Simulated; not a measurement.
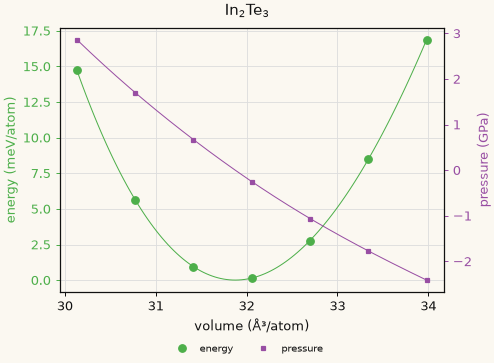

Plotted: energy and pressure against volume for In₂Te₃, space group R-3m (No. 166).

Cell as given: a = 10.106 Å, b = 10.106 Å, c = 10.106 Å, α = 24.85°, β = 24.85°, γ = 24.85°; 5 atoms.

Calculation: plane-wave DFT, no spin polarisation; energies at scaled volumes of the given cell, shape and fractions fixed, counted from the fit's minimum, third-order Birch-Murnaghan fit. Level: PBE.

```
       setting        value
        k mesh        7×7×7
   occupations  Fermi–Dirac
smearing width      0.05 eV
    potentials   built-in PAW
   wave cutoff       420 eV
density cutoff      1680 eV
```

Question: Give the fitted equation-of-state parameters.

Answer: A third-order Birch–Murnaghan fit gives V0 = 31.88 Å³/atom, B0 = 44.2 GPa and B′ = 5.0.

Question: How does the pressure vary with volume?

Answer: It falls from 2.86 GPa at volume 30.13 Å³/atom to −2.41 GPa at 33.98 Å³/atom, and changes sign near 31.88 Å³/atom.

Limits of the calculation: the atomic fractions, and in a volume scan the shape, are frozen while scaling, which makes layered, chain and framework solids too stiff.

Time and hardware: the PBE equation of state behind this (5 atoms in its input) took 53 s of wall time on 2 threads of Arm Neoverse V2. The host was shared, so the time is rough. The program was a development build.
